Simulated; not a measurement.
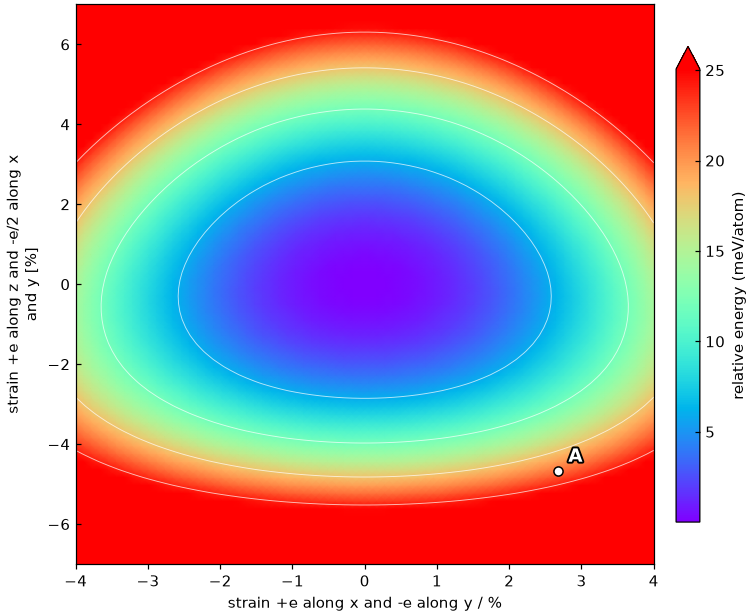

Al₂Cu (Fm-3m, No. 225; 3 atoms in the cell). The energy is mapped over two homogeneous strains. First axis: strain +e along x and -e along y. Second axis: strain +e along z and -e/2 along x and y. Nothing is relaxed (symmetry fixes all fractional coordinates). Grid: 7 × 7 points; 28 points were computed and 21 follow by symmetry. Points are written as (first, second). Energies: meV/atom, counted from the lowest grid point. All numbers below come from DFT PBE, scalar-relativistic, plane waves, PAW. Settings: cutoff 520 eV, k-mesh 14×14×14, gaussian smearing 0.15 eV, no spin polarisation.

In the figure: a smooth colour map with a few white contour lines, one colour for all values above the top of the scale, the point A. Between grid points the surface is interpolated.

**Which way does the force act at A, and how strong is it?**

A, at (2.67 %, −4.67 %), is not a stationary point. The computed force is 3.4 meV/atom for each 1 % towards smaller values of the first coordinate and 7.2 meV/atom for each 1 % towards larger values of the second coordinate.

PAW datasets: the set soft_1.

Timing: the run behind this (3 atoms in its input) took 13 min on 2 threads of Arm Neoverse N1. Command: `dft run input.yaml --threads 2 --pin off --max-ram 4096MiB --backend cpu --events-out ev --progress --plain --runs-dir out`. The host was shared, so the time is rough. The program was a development build.
